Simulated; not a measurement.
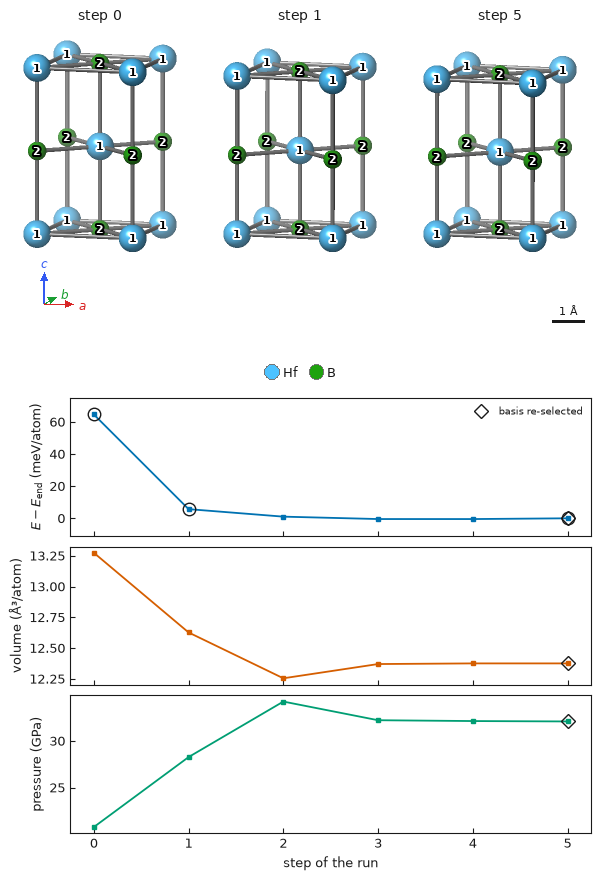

Frames of a relaxation of solid HfB (set up in I4/mmm), marked on the history of the run. A ball-and-stick model of the conventional cell (2 times the calculation's cell), seen slightly off an axis. Lengths and directions refer to the drawn axes.

Case: film's bulk on the substrate's plane, third vector and atoms relaxed.

Theory: DFT PBE, scalar-relativistic, plane waves, PAW.

Input file:
```yaml
crystal:
  lattice:
    - [3.1644852965, 0.0, 0.0]
    - [0.0, 3.1644852965, 0.0]
    - [1.5822426483, 1.5822426483, 2.6510793645]
  atoms:
    - { symbol: Hf, position: [0.0, 0.0, 0.0] }
    - { symbol: B, position: [0.5, 0.5, 0.0] }
basis:
  ecutwfc: 420
kpoints:
  mp_grid: { grid: [11, 11, 13] }
hamiltonian:
  xc: pbe
scf:
  occupations: { method: gaussian, width: 0.1 }
output:
  forces: true
  stress: true
  eigenvalues: true
relax:
  adjacent_minimum: "off"
  f_tol: 0.01
  max_steps: 50
  cell: { fix: [a, b, gamma], stress_tol: 0.1 }
```

Command:
```bash
dft run input.yaml --threads 2 --pin off --max-ram 5120MiB --backend cpu --events-out ev --progress --plain --runs-dir out
```

Describe the path.

The atoms keep their places relative to the cell (all moves are under 0.005 Å). Cell: a = b unchanged at 3.164 Å, c 5.302 → 4.943 Å (−6.8 %). Volume −6.8 %. Some distances before and after: Hf1–B2 2.651 → 2.472 Å, Hf1–Hf1 3.469 → 3.334 Å. The space group stays I4/mmm (No. 139). Over 4 accepted moves (5 points after the start) the energy falls by 64.6 meV per atom. All forces vanish by symmetry, so only the cell relaxes. Pressure: 20.77 GPa at the start and 32.09 GPa at the end. The SCF was repeated once at an unchanged geometry on a basis and grid sized afresh for the cell, which shifted the energy by 0.5 meV per atom at most. Energy changes below include the shifts from bases selected anew. From step 0 to 1: volume −4.9 %, energy −58.9 meV per atom. From step 1 to 5: volume −2.0 %, energy −5.7 meV per atom.

| step | E − E(0), meV/atom | pressure, GPa | volume, Å³/atom | note |
| --- | --- | --- | --- | --- |
| 0 | 0.00 | 20.77 | 13.274 |  |
| 1 | -58.89 | 28.27 | 12.627 |  |
| 2 | -63.57 | 34.22 | 12.255 |  |
| 3 | -65.06 | 32.22 | 12.370 |  |
| 4 | -65.07 | 32.13 | 12.375 |  |
| 5 | -64.60 | 32.09 | 12.375 | same geometry, new basis |

Cost: the PBE cell relaxation behind this (2 atoms in its input) needed 36 s on 2 threads of Intel Xeon Platinum 8259CL (Skylake/Cascade Lake), with a peak memory of 0.57 GiB. The host was shared, and the program was a development build.
